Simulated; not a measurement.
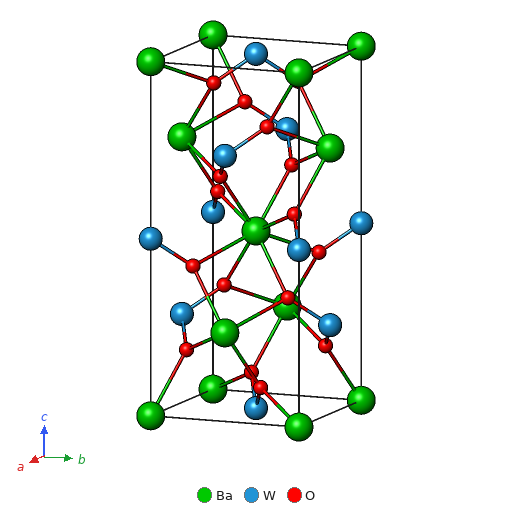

System: BaWO₄, space group I4_1/a (No. 88). The picture shows the conventional cell.

Input of the run:
```
crystal:
  lattice:
    - [3.9632510141, -6.2763522021, -0.0254895535]
    - [3.9632510141, 6.2763522021, -0.0254895535]
    - [-3.9366479171, 0.0, 3.9896296699]
  atoms:
    - { symbol: Ba, position: [0.8749967333, 0.1250032667, 0.75] }
    - { symbol: Ba, position: [0.1250032667, 0.8749967333, 0.25] }
    - { symbol: W, position: [0.375026401, 0.624973599, 0.75] }
    - { symbol: W, position: [0.624973599, 0.375026401, 0.25] }
    - { symbol: O, position: [0.5760704857, 0.1670801247, 0.352797932] }
    - { symbol: O, position: [0.8329198753, 0.4239295143, 0.147202068] }
    - { symbol: O, position: [0.4239295143, 0.8329198753, 0.647202068] }
    - { symbol: O, position: [0.1670801247, 0.5760704857, 0.852797932] }
    - { symbol: O, position: [0.2233228664, 0.3142946548, 0.3903799472] }
    - { symbol: O, position: [0.6857053452, 0.7766771336, 0.1096200528] }
    - { symbol: O, position: [0.7766771336, 0.6857053452, 0.6096200528] }
    - { symbol: O, position: [0.3142946548, 0.2233228664, 0.8903799472] }
basis:
  ecutwfc: 420
kpoints:
  mp_grid: { grid: [6, 6, 6] }
hamiltonian:
  xc: pbesol
scf:
  occupations: { method: fixed }
output:
  eigenvalues: true
phonons:
  method: dfpt
  dielectric: true
  rigid_motions: translations
```

Run as:
```bash
dft run input.yaml --threads 4 --pin off --max-ram 12288MiB --backend cpu --events-out ev --progress --plain --runs-dir out
```

Method: optical phonons of an insulator on the approach to the zone centre along x, y and z with the field of polar modes, imaginary frequencies are negative; plane waves with PAW datasets. Level: PBEsol, no spin polarisation.

- wave cutoff: 420 eV
- k mesh: 6×6×6
- occupations: fixed
- pressure: 0 GPa

Describe the result: the polar optical modes, transverse and longitudinal, for each direction of approach to the zone centre.

Along x the polar lines lie at 102.8, 113.7, 130.6, 156.2, 256.9, 291.9, 314.1, 368.0, 794.9, 799.7, 885.9 cm⁻¹; along y the polar lines lie at 102.7, 102.8, 130.6, 130.7, 137.9, 284.4, 291.9, 292.0, 378.0, 799.7, 799.8, 878.2 cm⁻¹; along z the polar lines lie at 102.8, 113.7, 130.7, 156.1, 256.9, 291.9, 314.1, 368.0, 794.9, 799.8, 885.8 cm⁻¹ (lines above 2 % of the strongest).

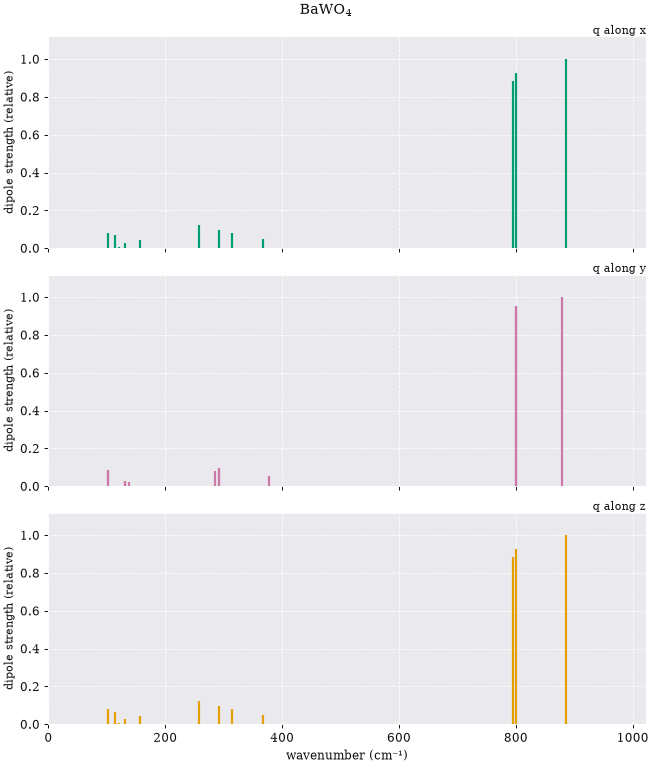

Each panel is scaled to its strongest line.

Timing: the PBEsol phonon run behind this took 20 min on 4 threads of Arm Neoverse V1, with a peak memory of 5.3 GiB. The host was shared, so the time is rough. The program was a development build.
